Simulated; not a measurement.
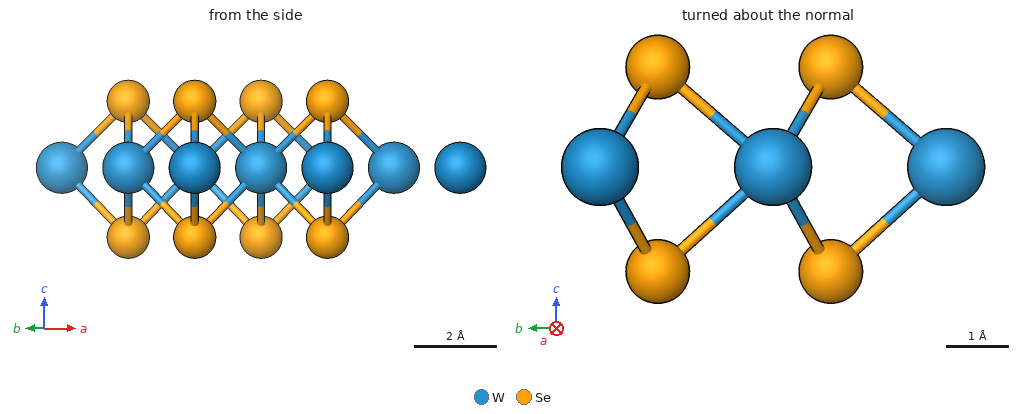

A ball-and-stick picture of a periodic sheet, seen from the side and turned about the normal. The surface normal points up in side views; the vacuum is left out. 2×2 cells are drawn in the plane, with atoms at the edges repeated.

The cell holds 1 W, 2 Se.

**With which atoms do the two faces end?**

The top face ends in Se, the bottom face in Se. The two faces are alike.

**Estimate the thickness.**

About 3.3 Å from the lowest to the highest atom.

**State the number of planes and their content from above.**

Three planes: Se / W / Se.

**What does the bonding look like?**

The coordination shell of W holds six Se in a trigonal prismatic arrangement at about 2.5 Å. The neighbours of Se are three W in a trigonal pyramidal arrangement at about 2.5 Å. Some metal-metal contacts may not be counted. The contacts within bonding distance build WSe2 layers parallel to the surface.

Its origin is a structure listed in the Materials Project. The cell was then strained or its atoms displaced on purpose. It went into a calculation with the program.

At this level of theory the run's own cell isn't at rest (forces up to 1.1 eV/Å), so its distances can differ from those at equilibrium, the more so the softer the solid.

Run time: the PBEsol single point behind this (3 atoms in its input) took 19 s on one thread of Intel Xeon at 2.5 GHz (Skylake/Cascade Lake), with a peak memory of 0.46 GiB. The command was `dft run input.yaml --threads 1 --pin off --max-ram 2560MiB --backend cpu --events-out ev --progress --plain --runs-dir out`. The host was shared, and the program was a development build.
